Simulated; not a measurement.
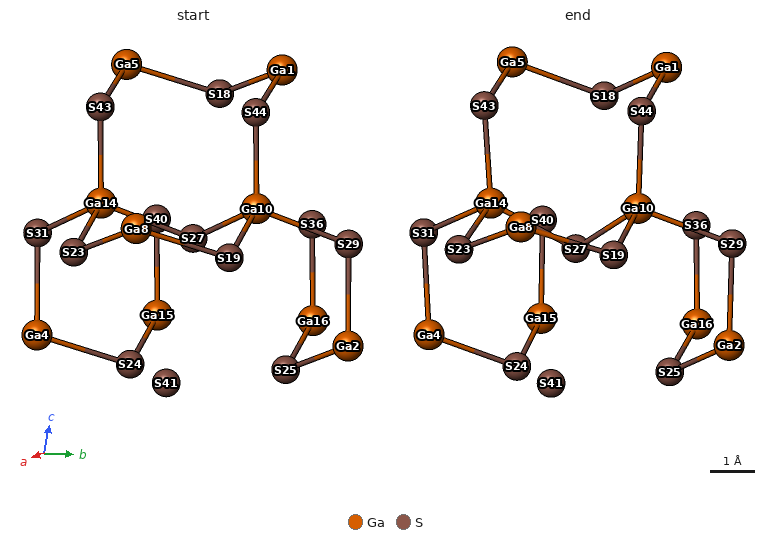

The structure of a defect cell of composition Ga₁₇S₂₇ before (left) and after (right) a relaxation, at one scale.

Style: ball-and-stick. Shown: the atoms within 5.0 Å of the atom that moves most (axes of the conventional cell (2 times the calculation's cell) (origin shifted)), slightly off an axis. Lengths and directions refer to the drawn axes.

Case: Ga vacancy (site d), charge +0, atoms relaxed at the host's cell.

Level of theory: DFT PBE, scalar-relativistic, plane waves, PAW. Settings: plane-wave cutoff 420 eV; k-point mesh 2 × 2 × 2; occupations gaussian; smearing width 0.01 eV; collinear spin; atoms relaxed in a fixed cell; force threshold 0.025 eV/Å; at most 45 steps.

> What changed between the two?

The run was cut off at its time limit before it had confirmed the relaxation, so the last structure need not be the relaxed one. The largest move is that of S27, 0.28 Å roughly along −c. By element the largest moves are S 0.28 Å, Ga 0.18 Å. The cell stays as it was. Among the contacts that change: Ga15–S24 2.346 → 2.236 Å, Ga10–S27 2.350 → 2.258 Å, Ga10–S19 2.346 → 2.388 Å, Ga15–S40 2.226 → 2.266 Å. Bond angles that change, for instance: S27–Ga14–S43 112.8° → 122.8°, S23–Ga14–S27 107.9° → 103.8°, S23–Ga14–S43 110.5° → 106.8°. The energy falls by 0.485 eV per cell of the calculation in 7 geometry steps. The largest force component goes from 0.95 to 0.028 eV/Å.

Cost: the PBE relaxation behind this (44 atoms in its input) was stopped at its time limit after 16 min of wall time on 4 threads (processor not recorded). The command was `dft run input.yaml --threads 4 --pin off --max-ram 6144MiB --backend cpu --events-out ev --progress --plain --runs-dir out`. The program was a development build.
